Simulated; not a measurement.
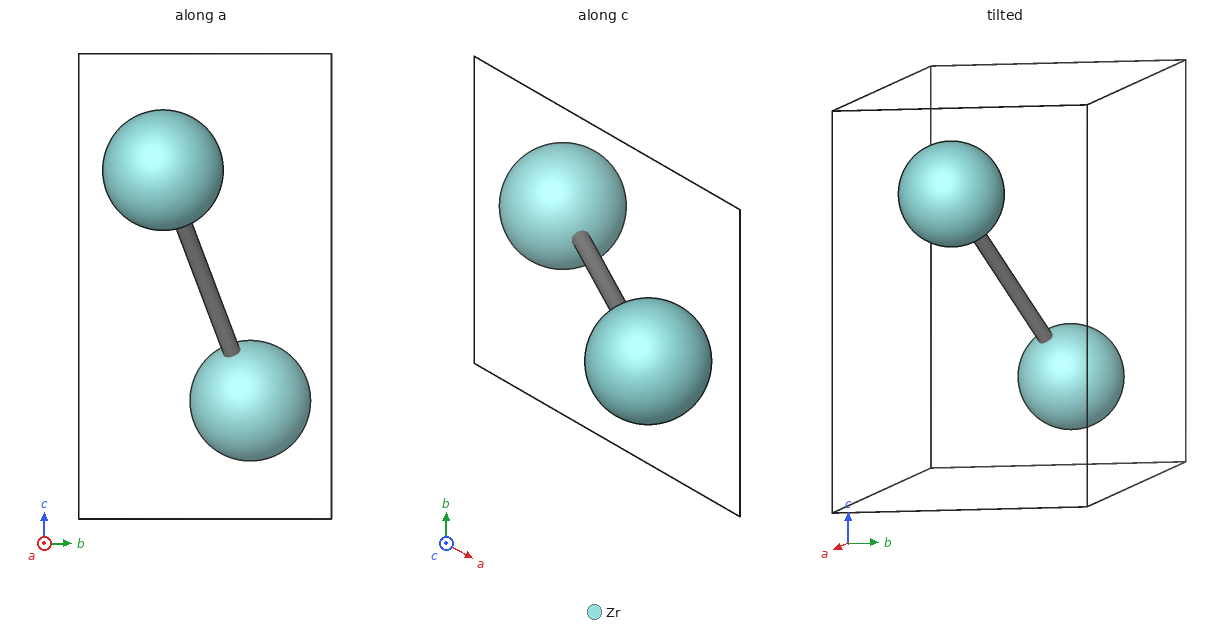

The image is a ball-and-stick drawing of a crystal, viewed along the a axis, along the c axis and slightly off an axis. Lines trace the edges of the unit cell.

Unit-cell dimensions: a = 3.232 Å, b = 3.232 Å, c = 5.147 Å, α = 90.00°, β = 90.00°, γ = 120.00°.

**How many atoms are there in one cell?**

2 (zirconium), counting shared atoms by their share.

**What kind of network do the bonds form?**

The bonds build a three-dimensional framework.

**Name the symmetric structure of which this is a distorted version.**

Strictly the space group is P-1 (No. 2, within 0.01 Å). It is a distorted form of a primitive hexagonal structure, space group P6_3/mmc (No. 194) within 0.25 Å: hexagonal close-packed (Mg type).

It goes back to a structure as deposited in the Crystallography Open Database. The cell was then strained or its atoms displaced on purpose. It was the input of a calculation with the program.

The PBE single point behind this (2 atoms in its input) took 86 s of wall time on one thread (processor not recorded). Launch command: `dft run input.yaml --threads 1 --pin off --max-ram 1331MiB --backend cpu --events-out ev --progress --plain --runs-dir out`. The program was a development build.
